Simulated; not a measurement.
YS. A set of calculations on one system.

Space group Fm-3m.

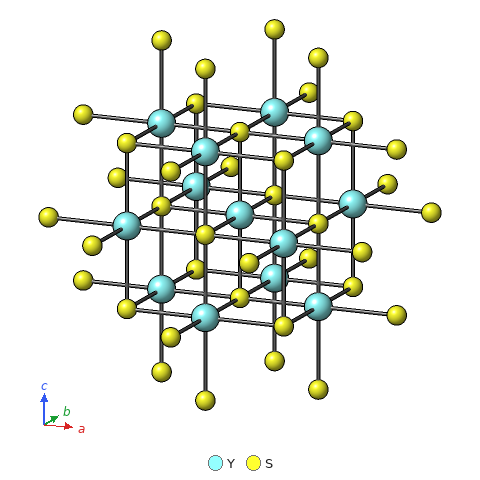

The conventional cell.

Input

```
crystal:
  lattice:
    - [0.0, 2.74365, 2.74365]
    - [2.74365, 0.0, 2.74365]
    - [2.74365, 2.74365, 0.0]
  atoms:
    - { symbol: "Y", position: [0.5, 0.5, 0.5] }
    - { symbol: S, position: [0.0, 0.0, 0.0] }
basis:
  ecutwfc: 420
  fft_grid_basis: typed
kpoints:
  mp_grid: { grid: [10, 10, 10] }
hamiltonian:
  xc: pbesol
scf:
  occupations: { method: gaussian, width: 0.05 }
output:
  forces: true
  stress: true
  eigenvalues: true
  bader: true
  write_density: true
  volumetric_format: npy
  elf: true
```

Command:

```sh
dft run input.yaml --threads 1 --pin off --max-ram 2560MiB --backend cpu --events-out ev --progress --plain --runs-dir out
```

The picture shows the conventional cell (a = 5.49 Å, b = 5.49 Å, c = 5.49 Å, α = 90.00°, β = 90.00°, γ = 90.00°).

Computed with DFT PBEsol, scalar-relativistic, plane waves, PAW.

Core electrons are frozen (PAW), so the maps are meaningful between the atoms, not at the nuclei.

### 1. Bonding charge

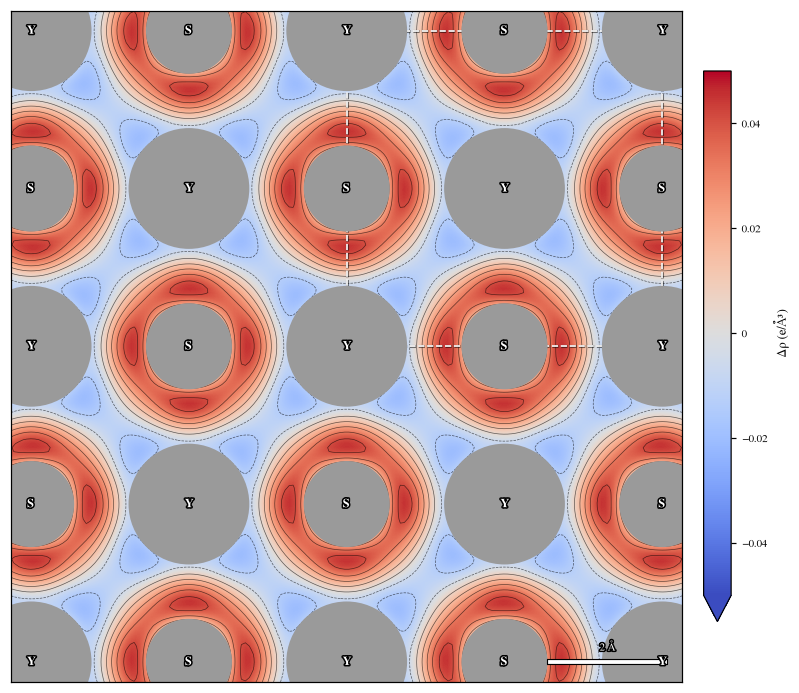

*Deformation density (self-consistent density less superposed neutral spherical atoms): a map on the (010) plane of the conventional cell, with grey discs over the atomic cores. Cores are masked to 1.0 Å (Y) and 0.7 Å (S).*

Question: Where does charge go when the atoms form this crystal?

Answer: S–Y (2.74 Å): Δρ is +0.02 e/Å³ at the midpoint, so little or no bond charge builds up halfway. Over the whole cell, outside the masked cores, the largest gain, 0.05 e/Å³, lies 1.0 Å from a sulfur nucleus, and the largest loss, 0.02 e/Å³, lies 1.3 Å from an yttrium nucleus. The rearranged charge, half the integral of |Δρ|, is about 0.16 e an atom. Bader charges: Y +1.62 and S −1.62 e.

### 2. States by energy

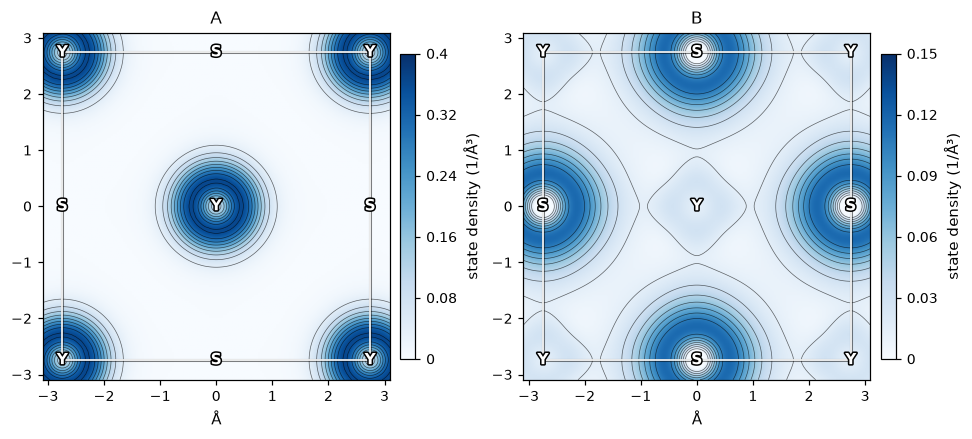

YS: densities of the states in two energy windows, on the (001) plane of the conventional cell.

Question: Match the panels to the energy ranges (zero at the Fermi level): −23.7 to −23.2 eV and −7.2 to −3.4 eV.

Answer: Panel A: −23.7 to −23.2 eV, a separate group of bands (semicore or deep states), mainly Y 4p (over 95 %).
Panel B: −7.2 to −3.4 eV, a separate group of bands, mainly S 3p (75 %) and Y 4d (20 %).
The characters are Löwdin shares on a minimal set of atomic orbitals.

### 3. Change of volume

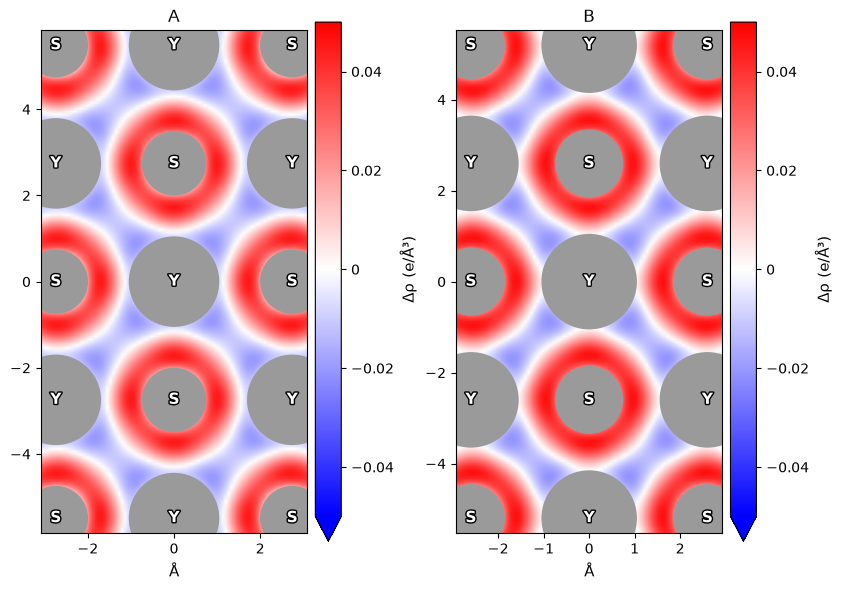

YS: deformation density on the (010) plane of the conventional cell at two volumes, with the same fractional coordinates and one colour scale. Grey discs cover the cores.

Question: How do the two volumes compare, and how does the bonding charge respond?

Answer: A is the larger cell: B has 85 % of the volume of A. From A to B, S–Y goes from 2.74 to 2.60 Å, and Δρ at its midpoint from +0.020 to +0.024 e/Å³. The pressure is −2 GPa in A and 21 GPa in B. Bader charges in A: Y +1.62 and S −1.62 e; in B: Y +1.56 and S −1.56 e. The rearranged charge is 0.16 e an atom in A and 0.15 e in B.

### 4. Putting it together

Charge passes from Y (Pauling electronegativity 1.22) to S (2.58), the direction that the scale predicts; the Bader charges fall short of whole formal charges, as they usually do. The two pressures give a mean stiffness −ΔP/Δln V of about 138 GPa over this range, with the atoms held at their fractional positions.

Run times: 9.6 s (base cell), 2.1 s (state densities) and 10 s (scaled cell), on 1 thread of Arm Neoverse V2, with other jobs on the host.
